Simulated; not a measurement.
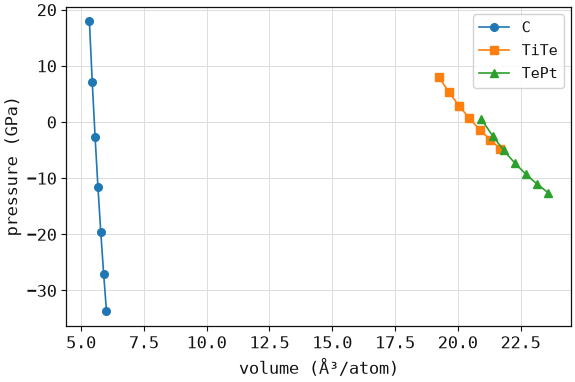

Plotted: pressure against volume, with one curve for each compound, for C, TePt and TiTe (all in space group P6_3/mmc (No. 194)).

Computed with an electronic-structure code: plane-wave DFT, no spin polarisation; energies at scaled volumes of the given cell, shape and fractions fixed, counted from the fit's minimum, third-order Birch-Murnaghan fit. Level: LDA.

occupations Fermi–Dirac; smearing width 0.05 eV; potentials built-in PAW; wave cutoff 420 eV; density cutoff 1680 eV.

Settings that differ: C: k mesh 12×12×7; TiTe: k mesh 8×8×4; TePt: k mesh 7×7×5.

**Order the curves by fitted equilibrium volume, smallest first.**

C 5.527, TiTe 20.592, TePt 21.013 Å³/atom.

**Order the curves by fitted bulk modulus, smallest first.**

TiTe 102.3, TePt 145.7, C 467.3 GPa.

**For C: read off the course of the pressure.**

It falls from 17.93 GPa at volume 5.3318 Å³/atom to −33.72 GPa at 6.0124 Å³/atom, and changes sign near 5.53 Å³/atom.

**For TiTe: what does the pressure do across the range?**

It falls from 8.11 GPa at volume 19.24 Å³/atom to −4.74 GPa at 21.69 Å³/atom, and changes sign near 20.60 Å³/atom.

Note: the fit and the printed pressures don't fully agree, or the minimum lies near the end of the range (TePt); spin-orbit coupling left out, heavy elements (TePt); shape and atomic fractions are frozen while scaling, which makes layered, chain and framework solids too stiff.

Cost: 3 timed runs behind this (LDA equation of state; inputs of 4 atoms) took 7.4 to 36 s of wall time each, on 2 threads of Arm Neoverse V1 or Intel Xeon at 2.5 GHz (Skylake/Cascade Lake). The hosts were shared with other jobs. The program was a development build.
